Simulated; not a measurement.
# Hf8Si7O32: geometry relaxation (part 1 of 3)

System: Hf8Si7O32 (defect cell, 47 atoms in the cell).
Method: DFT PBE, scalar-relativistic, plane waves, PAW, spin-polarised.

The structure derives from an entry of the Crystallography Open Database. It belongs to a series of runs on one base structure; here: Si vacancy (site b), charge +0, atoms relaxed at the host's cell, started again with a moment of 2 μB.

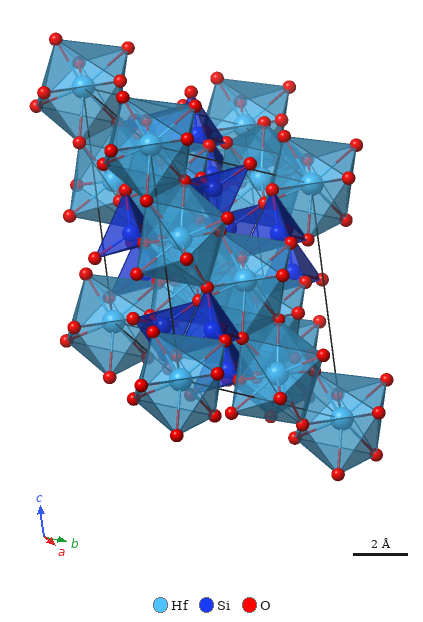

Fig. 1: The structure as given in the input (polyhedral view of the cell of the calculation, seen slightly off an axis; polyhedra are completed across the faces of the cell).

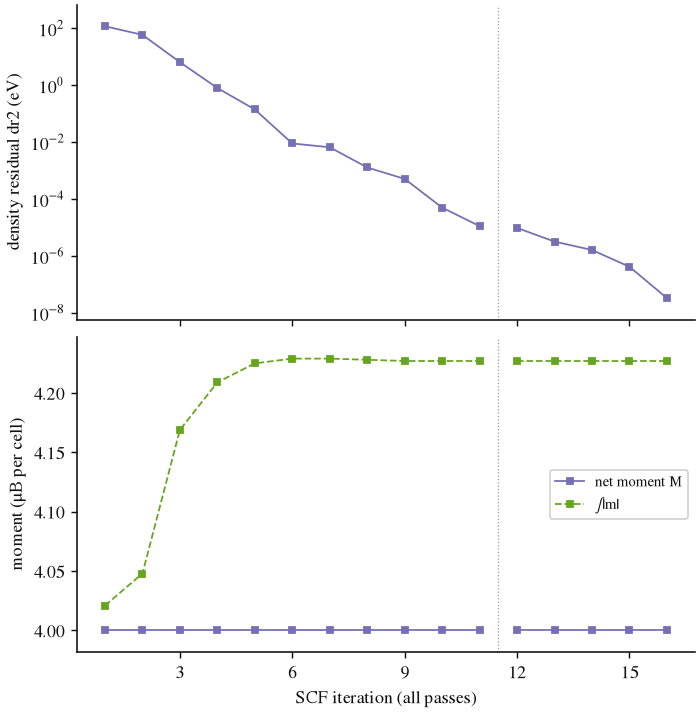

Fig. 2: Convergence of the self-consistent field: density residual dr2 and magnetic moment against the SCF iteration. The dotted lines part the SCF passes of the relaxation: geometry steps, rejected trials and re-solves on a re-selected basis. The passes take 11 and 5 iterations. The net moment stays at 4.0 μB per cell.

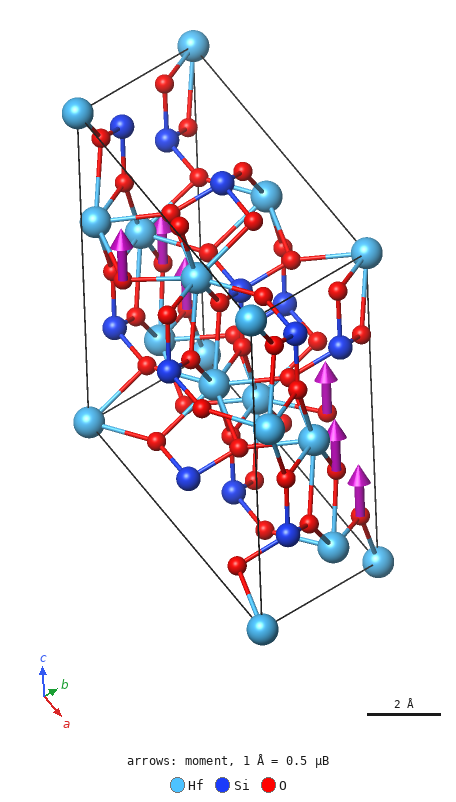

Fig. 3: Magnetic moments of the sites as pink arrows (ball-and-stick view of the cell of the calculation, seen slightly off an axis); small moments hardly show. The run is collinear, so the axis drawn is arbitrary. Site moments: O20, O28, O32, O40 (0.75 μB); O18, O25, O38, O47 (0.07 μB). They are counted near the atoms and needn't add up to the moment of the cell. Atoms are counted from 1 in the order of the input.

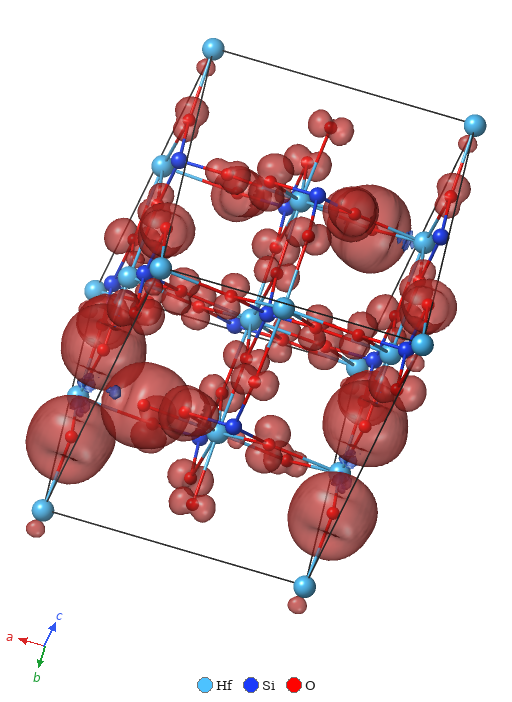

Fig. 4: Isosurfaces of the spin density (up minus down) at +0.008 (red) and −0.008 e/Å³ (blue), seen at an oblique angle. Sticks mark near contacts. The outline is the calculation cell. The cell of the calculation (47 atoms) carries 4.0 μB net. The fields are those of the smooth PAW valence density.

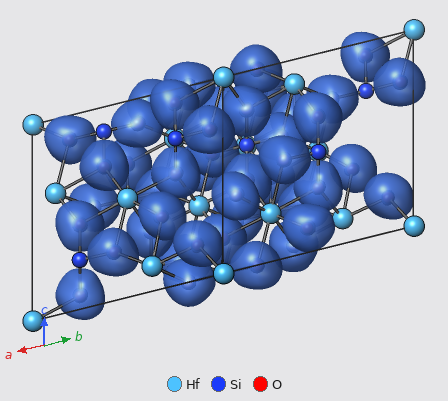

Fig. 5: Isosurface of the electron localisation function at 0.6 (blue), seen along [110]. Only the valence region is drawn (cores and ρ < 0.01 e/Å³ removed). Sticks mark near contacts. The outline is the calculation cell. Along the contacts the grid gives the following. Si–O (1.63 Å): the ELF peaks at about 0.85 between the atoms, which marks a shared but strongly polarised pair. Hf–O (2.11 Å): the ELF peaks at about 0.85 in the valence shell of O, 0.6 Å from its nucleus, and drops to about 0.15 between the two atoms.

The input that produced these results follows, with the program's output.

**The input**
```yaml
crystal:
  lattice:
    - [0.0, 6.6454904175, -6.014447552]
    - [-6.6454904175, 0.0, 6.014447552]
    - [6.6454904175, 0.0, 6.014447552]
  atoms:
    - { symbol: Hf, position: [0.5, 0.375, 0.375] }
    - { symbol: Hf, position: [0.0, 0.1213776992, 0.6213776992] }
    - { symbol: Hf, position: [0.5, 0.875, 0.875] }
    - { symbol: Hf, position: [0.0, 0.6286223008, 0.1286223008] }
    - { symbol: Hf, position: [0.5050341326, 0.2510151616, 0.7510151616] }
    - { symbol: Hf, position: [0.0, 0.004018971, -0.0010151616] }
    - { symbol: Hf, position: [0.4949658674, 0.745981029, 0.245981029] }
    - { symbol: Hf, position: [0.0, 0.4989848384, 0.504018971] }
    - { symbol: Si, position: [0.5, 0.625, 0.625] }
    - { symbol: Si, position: [1.0, 0.375, 0.875] }
    - { symbol: Si, position: [0.5, 0.125, 0.125] }
    - { symbol: Si, position: [0.4975372528, -0.0013361653, 0.4986638347] }
    - { symbol: Si, position: [0.0, 0.7513361653, 0.7488734181] }
    - { symbol: Si, position: [0.5024627472, 0.5011265819, 0.0011265819] }
    - { symbol: Si, position: [0.0, 0.2488734181, 0.2513361653] }
    - { symbol: O, position: [0.3169066449, 0.8165557669, 0.3165557669] }
    - { symbol: O, position: [0.8157373324, 0.5676017143, 0.5674678134] }
    - { symbol: O, position: [0.3153767442, 0.3179348326, 0.8179348326] }
    - { symbol: O, position: [0.8157373324, 0.0674678134, 0.0676017143] }
    - { symbol: O, position: [0.0, 0.6790711441, 0.3670607098], spin: 0.5 }
    - { symbol: O, position: [0.5017381462, 0.4432227248, 0.6271383157] }
    - { symbol: O, position: [0.0, 0.1931057051, 0.877063594] }
    - { symbol: O, position: [0.4982618538, 0.9414845786, 0.1254001695] }
    - { symbol: O, position: [0.1842626676, 0.251730481, 0.2518643819] }
    - { symbol: O, position: [0.6846232558, 0.0025580884, 0.5025580884] }
    - { symbol: O, position: [0.1842626676, 0.7518643819, 0.751730481] }
    - { symbol: O, position: [0.6830933551, 0.4996491221, -0.0003508779] }
    - { symbol: O, position: [0.0, 0.8670607098, 0.1790711441], spin: 0.5 }
    - { symbol: O, position: [0.4982618538, 0.6254001695, 0.4414845786] }
    - { symbol: O, position: [1.0, 0.377063594, 0.6931057051] }
    - { symbol: O, position: [0.5017381462, 0.1271383157, 0.9432227248] }
    - { symbol: O, position: [0.1879895657, 0.0709288559, 0.5709288559], spin: 0.5 }
    - { symbol: O, position: [0.683915591, 0.8085154214, 0.8067772752] }
    - { symbol: O, position: [0.183957889, 0.5568942949, 0.0568942949] }
    - { symbol: O, position: [0.683915591, 0.3067772752, 0.3085154214] }
    - { symbol: O, position: [1.0, 0.2503508779, 0.4334442331] }
    - { symbol: O, position: [0.4998660991, 0.9981356181, 0.6823982857] }
    - { symbol: O, position: [1.0, 0.7474419116, 0.9320651674] }
    - { symbol: O, position: [0.5001339009, 0.498269519, 0.1825321866] }
    - { symbol: O, position: [0.8120104343, 0.8829392902, 0.3829392902], spin: 0.5 }
    - { symbol: O, position: [0.316084409, 0.6228616843, 0.6245998305] }
    - { symbol: O, position: [0.816042111, 0.372936406, 0.872936406] }
    - { symbol: O, position: [0.316084409, 0.1245998305, 0.1228616843] }
    - { symbol: O, position: [0.4998660991, 0.1823982857, 0.4981356181] }
    - { symbol: O, position: [0.0, 0.9334442331, 0.7503508779] }
    - { symbol: O, position: [0.5001339009, 0.6825321866, 0.998269519] }
    - { symbol: O, position: [0.0, 0.4320651674, 0.2474419116] }
  host:
    lattice:
      - [-3.3227452087, 3.3227452087, 3.007223776]
      - [3.3227452087, -3.3227452087, 3.007223776]
      - [3.3227452087, 3.3227452087, -3.007223776]
    atoms:
      - { symbol: Hf, position: [0.75, 0.25, 0.5] }
      - { symbol: Hf, position: [0.0, 0.0, 0.0] }
      - { symbol: Si, position: [0.25, 0.75, 0.5] }
      - { symbol: Si, position: [0.5, 0.5, 0.0] }
      - { symbol: O, position: [0.1347369476, 0.3189317719, 0.8158051757] }
      - { symbol: O, position: [0.0689317719, 0.7531265962, 0.6841948243] }
      - { symbol: O, position: [0.5031265962, 0.3189317719, 0.1841948243] }
      - { symbol: O, position: [0.0689317719, 0.3847369476, 0.3158051757] }
      - { symbol: O, position: [0.6152630524, 0.9310682281, 0.6841948243] }
      - { symbol: O, position: [0.6810682281, 0.8652630524, 0.1841948243] }
      - { symbol: O, position: [0.2468734038, 0.9310682281, 0.3158051757] }
      - { symbol: O, position: [0.6810682281, 0.4968734038, 0.8158051757] }
basis:
  ecutwfc: 420
  xc_grid: 2
kpoints:
  mp_grid: { grid: [2, 2, 2], shift: [0.5, 0.5, 0.5] }
hamiltonian:
  xc: pbe
scf:
  occupations: { method: gaussian, width: 0.01 }
output:
  forces: true
  stress: false
  eigenvalues: true
  populations: true
  charged_corrections:
    defect_position: [1.0, 0.875, 0.375]
    epsilon: [[12.6905, 0.0, 0.0], [0.0, 12.6905, 0.0], [0.0, 0.0, 12.4803]]
  write_density: true
  write_potential: true
  elf: true
  volumetric_format: npy
magnetization:
  spin_polarized: true
relax:
  adjacent_minimum: "off"
  f_tol: 0.025
  max_steps: 45
```

Launch command:
```bash
dft run input.yaml --threads 4 --pin off --max-ram 10240MiB --backend cpu --events-out ev --progress --plain --runs-dir out
```

**Log**
```
Engine: dft, x86_64-unknown-linux-gnu
Pseudopotentials: kind: paw
Pseudopotential: Hf, paw, valence charge 26, recommended cutoff 420 eV (normal), Hf.paw
Pseudopotential: Si, paw, valence charge 4, recommended cutoff 420 eV (normal), Si.paw
Pseudopotential: O, paw, valence charge 6, recommended cutoff 420 eV (normal), O.paw
Functional definition: PBE
  parameter kappa = 0.804
  parameter beta = 0.06672455060314922
  exchange = pbe_x(kappa = kappa, mu = beta*pi^2/3)
  correlation = pbe_c(beta = beta)
Crystal: 47 atoms, lattice volume = 531.227 Å³
Basis set: ecut = 420 eV, 10349 PW (Γ), exchange–correlation on 120×120×120 points (8 copies of the dense FFT grid, shifted against one another)
Bands: 262, of which v1, the nominal top of the filled ones, is band 214 counted from 1 (213 counted from 0)
Symmetry: 8 space group operations
Space group: I-42m (ITA 121), of the structure as read, at distance tolerance 8.1e-5 Å
Magnetic group: BNS 121.327 (UNI 987), of the structure as read, at distance tolerance 8.1e-5 Å
k-points: 3 of 8 (time reversal used)
Non-local potential: Hf, projectors of the file, l = 0: 3, l = 1: 2, l = 2: 2, l = 3: 3
Non-local potential: Si, projectors of the file, l = 0: 2, l = 1: 2, l = 2: 2
Non-local potential: O, projectors of the file, l = 0: 2, l = 1: 2, l = 2: 1
PAW form: soft (Blöchl's): semilocal exchange-correlation on the pseudo side does not see the compensation charge
PAW one-centre angular grid: Hf, 590 points (default); XC on 64 Gauss nodes
PAW one-centre angular grid: Si, 110 points (default); XC on 64 Gauss nodes
PAW one-centre angular grid: O, 110 points (default); XC on 64 Gauss nodes
Initial density: superposition of atomic densities (chi_scale 0.1, normalization cell, long waves kept (reshape's long-wave potential 0.08 eV rms))
Starting moments: Σ|m| = 2 μB on 4 of 47 sites
Initial wavefunctions: pseudopotential atomic-orbital guess
Functional: x = pbe(κ = 0.804, μ = 0.2195149727645171), c = pbe(β = 0.06672455060314922)
SCF iter   1: F=—  HF=-148469.581233 eV  |F-HF|=—  |Δ(HF+E_count)|=         —  Δρ=6.31e-2 (↑5.42e-2 ↓6.31e-2)  dr2=1.19e2  dr2_m=1.06e0  M=4.000 μB ∫|m|=4.021 μB  β_m=0.30  ethr=3.10e-3  ⟨swp⟩=6.0  Hψ=5069  notcnv=0  defer=222
Mixer restart at iter 1: flushing history
preconditioner: auto → Kerker (q_TF=auto, 2.632 Å⁻¹)  [metal: Δε(μ)=0.003 eV  Ē_g=15.105 eV  σ=0.010 eV  W_gap=0.19  n_scr=160 (ndim 8)  ℏωp=30.7 eV  f_vac=0.007  D(μ)=27.43/eV (n_scr^D=272)]
spin=Collinear: Kerker preconditioning applied to the charge; magnetization (m = ρ↑ − ρ↓) channel mixes plain (no charge-response kernel on spin).
SCF iter   2: F=—  HF=-148452.135349 eV  |F-HF|=—  |Δ(HF+E_count)|=    1.74e1  Δρ=4.28e-2 (↑3.74e-2 ↓4.28e-2)  dr2=5.93e1  dr2_m=7.01e-1  M=4.000 μB ∫|m|=4.048 μB  β_m=0.56  ethr=3.10e-3  ⟨swp⟩=2.8  Hψ=3480  notcnv=0  defer=250
preconditioner: auto → Resta (q_TF=auto, 2.632 Å⁻¹)  ε∞=5.3  [insulator: Δε(μ)=0.029 eV  Ē_g=14.836 eV  σ=0.010 eV  W_gap=0.96  n_scr=160 (ndim 8)  ℏωp=30.7 eV  f_vac=0.004  D(μ)=3.43/eV (n_scr^D=14)  ε∞_Penn≈5.3]
spin=Collinear: Resta preconditioning applied to the charge; magnetization (m = ρ↑ − ρ↓) channel mixes plain (no charge-response kernel on spin).
SCF iter   3: F=—  HF=-148437.029680 eV  |F-HF|=—  |Δ(HF+E_count)|=    1.51e1  Δρ=1.39e-2 (↑1.33e-2 ↓1.39e-2)  dr2=6.50e0  dr2_m=2.91e-2  M=4.000 μB ∫|m|=4.169 μB  β_m=0.55  ethr=3.10e-3  ⟨swp⟩=2.7  Hψ=3154  notcnv=0  defer=253
SCF iter   4: F=—  HF=-148436.115996 eV  |F-HF|=—  |Δ(HF+E_count)|=   9.14e-1  Δρ=5.82e-3 (↑5.64e-3 ↓5.82e-3)  dr2=8.02e-1  dr2_m=5.42e-3  M=4.000 μB ∫|m|=4.209 μB  β_m=0.68  ethr=1.52e-3  ⟨swp⟩=2.8  Hψ=2991  notcnv=0  defer=253
SCF iter   5: F=—  HF=-148436.315262 eV  |F-HF|=—  |Δ(HF+E_count)|=   1.99e-1  Δρ=2.85e-3 (↑2.36e-3 ↓2.85e-3)  dr2=1.41e-1  dr2_m=2.48e-3  M=4.000 μB ∫|m|=4.225 μB  β_m=0.81  ethr=1.87e-4  ⟨swp⟩=2.3  Hψ=3053  notcnv=0  defer=253
SCF iter   6: F=—  HF=-148436.342069 eV  |F-HF|=—  |Δ(HF+E_count)|=         —  Δρ=7.47e-4 (↑6.84e-4 ↓7.47e-4)  dr2=9.01e-3  dr2_m=9.27e-5  M=4.000 μB ∫|m|=4.229 μB  β_m=0.81  ethr=3.30e-5  ⟨swp⟩=2.0  Hψ=2545  notcnv=0  defer=253
Mixer restart at iter 6: flushing history
SCF iter   7: F=—  HF=-148436.350418 eV  |F-HF|=—  |Δ(HF+E_count)|=   8.35e-3  Δρ=6.33e-4 (↑5.85e-4 ↓6.33e-4)  dr2=6.62e-3  dr2_m=2.19e-5  M=4.000 μB ∫|m|=4.229 μB  β_m=0.70  ethr=2.11e-6  ⟨swp⟩=2.0  Hψ=2891  notcnv=0  defer=253
SCF iter   8: F=—  HF=-148436.347998 eV  |F-HF|=—  |Δ(HF+E_count)|=   2.42e-3  Δρ=2.20e-4 (↑2.00e-4 ↓2.20e-4)  dr2=1.29e-3  dr2_m=1.07e-5  M=4.000 μB ∫|m|=4.228 μB  β_m=0.79  ethr=1.55e-6  ⟨swp⟩=2.0  Hψ=2891  notcnv=0  defer=253
SCF iter   9: F=—  HF=-148436.348704 eV  |F-HF|=—  |Δ(HF+E_count)|=   7.06e-4  Δρ=1.81e-4 (↑1.62e-4 ↓1.81e-4)  dr2=5.11e-4  dr2_m=4.04e-6  M=4.000 μB ∫|m|=4.227 μB  β_m=0.69  ethr=3.02e-7  ⟨swp⟩=2.0  Hψ=2844  notcnv=0  defer=253
SCF iter  10: F=—  HF=-148436.348769 eV  |F-HF|=—  |Δ(HF+E_count)|=   6.47e-5  Δρ=4.41e-5 (↑4.24e-5 ↓4.41e-5)  dr2=5.00e-5  dr2_m=8.89e-7  M=4.000 μB ∫|m|=4.227 μB  β_m=0.85  ethr=1.19e-7  ⟨swp⟩=2.0  Hψ=2608  notcnv=0  defer=253
SCF iter  11: F=-148436.348805 eV  HF=-148436.348806 eV  |F-HF|=7.46e-7  |Δ(HF+E_count)|=   3.69e-5  Δρ=2.43e-5 (↑1.79e-5 ↓2.43e-5)  dr2=1.12e-5  dr2_m=1.53e-7  M=4.000 μB ∫|m|=4.227 μB  ethr=3.65e-9  ⟨swp⟩=16.0  Hψ=15070  notcnv=0
SCF 1 converged in 11 iterations: F = -148436.348805 eV  dr2 = 1.12e-5
  greatest PAW one-centre occupation: 0.999 electrons in one spin orbital (limit 2), on the Hf atom at site 3 (counted from 0), in its partial waves of l = 0
relax step   1: F+E_penalty+E_count = -148436.34880511 eV  Δ(F+E_penalty+E_count) = +0.000e0 eV  max|allowed force component| = 1.314e-2 eV/Å  Δτ_max = 0.0000 Å  (11 SCF iters, dr2 threshold 1.56e-5 eV, accepted)
Initial density: handed on by an earlier stage of this run
Starting moments: Σ|m| = 2 μB on 4 of 47 sites; this step starts from the density that it was given
Initial wavefunctions: those handed on with the density
iter 1 solved again at ethr=2.26e-9 eV; its pass at ethr=3.10e-3 eV (dr2=9.67e-6 eV) is discarded
SCF iter   1: F=—  HF=-148436.348805 eV  |F-HF|=—  |Δ(HF+E_count)|=         —  Δρ=2.10e-5 (↑1.73e-5 ↓2.10e-5)  dr2=9.66e-6  dr2_m=6.92e-8  M=4.000 μB ∫|m|=4.227 μB  β_m=0.65  ethr=2.26e-9  ⟨swp⟩=1.0  Hψ=3672  notcnv=0
preconditioner: auto → Resta (q_TF=auto, 2.632 Å⁻¹)  ε∞=4.6  [insulator: Δε(μ)=0.019 eV  Ē_g=17.247 eV  σ=0.010 eV  W_gap=0.81  n_scr=160 (ndim 8)  ℏωp=32.7 eV  f_vac=0.068  D(μ)=11.78/eV (n_scr^D=62)  ε∞_Penn≈4.6]
spin=Collinear: Resta preconditioning applied to the charge; magnetization (m = ρ↑ − ρ↓) channel mixes plain (no charge-response kernel on spin).
SCF iter   2: F=—  HF=-148436.348808 eV  |F-HF|=—  |Δ(HF+E_count)|=   3.04e-6  Δρ=1.12e-5 (↑1.05e-5 ↓1.12e-5)  dr2=3.20e-6  dr2_m=2.97e-8  M=4.000 μB ∫|m|=4.227 μB  β_m=0.48  ethr=2.26e-9  ⟨swp⟩=2.0  Hψ=2558  notcnv=0
SCF iter   3: F=—  HF=-148436.348809 eV  |F-HF|=—  |Δ(HF+E_count)|=   6.99e-7  Δρ=7.09e-6 (↑6.74e-6 ↓7.09e-6)  dr2=1.62e-6  dr2_m=1.46e-8  M=4.000 μB ∫|m|=4.227 μB  β_m=0.66  ethr=7.48e-10  ⟨swp⟩=2.0  Hψ=2455  notcnv=0
SCF iter   4: F=—  HF=-148436.348811 eV  |F-HF|=—  |Δ(HF+E_count)|=   1.42e-6  Δρ=4.05e-6 (↑3.79e-6 ↓4.05e-6)  dr2=4.16e-7  dr2_m=1.66e-9  M=4.000 μB ∫|m|=4.227 μB  β_m=0.58  ethr=3.79e-10  ⟨swp⟩=2.0  Hψ=2485  notcnv=0
SCF iter   5: F=-148436.348811 eV  HF=-148436.348811 eV  |F-HF|=6.17e-9  |Δ(HF+E_count)|=   2.86e-7  Δρ=1.46e-6 (↑1.06e-6 ↓1.46e-6)  dr2=3.29e-8  dr2_m=5.05e-10  M=4.000 μB ∫|m|=4.227 μB  ethr=2.34e-11  ⟨swp⟩=7.5  Hψ=10269  notcnv=0
SCF 2 converged in 5 iterations: F = -148436.348811 eV  dr2 = 3.29e-8
```

Timing: the PBE relaxation behind this (47 atoms in its input) took 89 s of wall time on 4 threads of Intel Xeon Platinum 8259CL (Skylake/Cascade Lake), with a peak memory of 3.1 GiB. The machine was shared, and the program was a development build.
